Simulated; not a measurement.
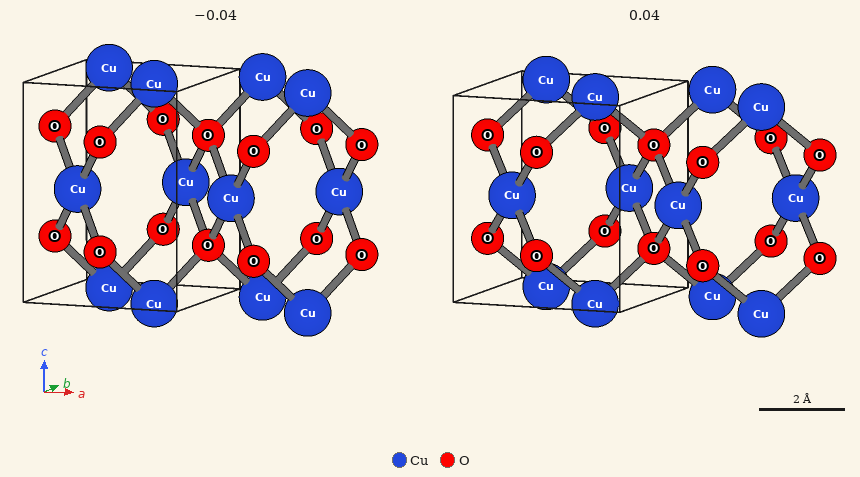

Crystalline CuO (set up in Cccm), under biaxial strain in the a–b plane (c relaxed, atoms fixed by symmetry), with energies (extrapolated to zero smearing) counted from the relaxed crystal, which is the row at zero. The picture shows the first and the last member. A ball-and-stick model of the cell of the calculation, repeated 2 × 1 × 1 with one cell outlined, seen slightly off an axis.

Computed with an electronic-structure code: DFT PBEsol, scalar-relativistic, plane waves, PAW. (plane-wave cutoff 420 eV; k-point mesh 10 × 10 × 8; occupations gaussian; smearing width 0.1 eV; no spin polarisation; force threshold 0.008 eV/Å)

```tsv
strain	energy (meV/atom)	a (Å)	b (Å)	c (Å)
−0.04	21.39	3.922	3.937	5.259
−0.02	?	?	?	?
0.0	0.00	4.085	4.101	5.092
0.02	5.12	4.167	4.183	5.016
0.04	20.34	4.248	4.265	4.945
```

Q: Estimate the missing row from the others, and compare with the calculation.

A: A parabola through three neighbouring rows (−0.04, 0.0, 0.02) gives, with Lagrange weights, (0.3333)(21.39) + (1.0000)(0.00) + (−0.3333)(5.12) = 5.42 meV/atom. The calculation gives 5.26 meV/atom (a = 4.003 Å, b = 4.019 Å, c = 5.174 Å). The estimate is 0.16 meV/atom too high. From the first member to the last: Cu–O 1.913 → 1.948 Å.

The whole series:

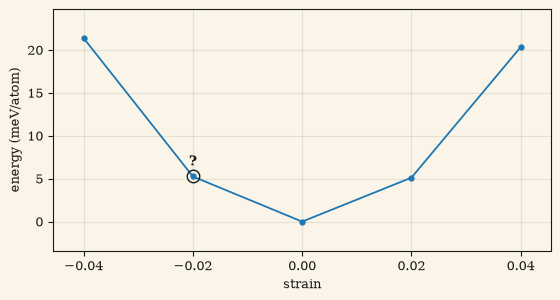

Whether another phase lies lower wasn't checked.

Wall times with 8 atoms in the input, where recorded: PBEsol single point, 41 s on one thread of Intel Xeon Platinum 8375C (Ice Lake); PBEsol cell relaxation (4 runs), 8.8 to 11 min each on one thread of Arm Neoverse N1. Each time covers all that its run computed. The hosts were shared, so the times are rough. The program was a development build.
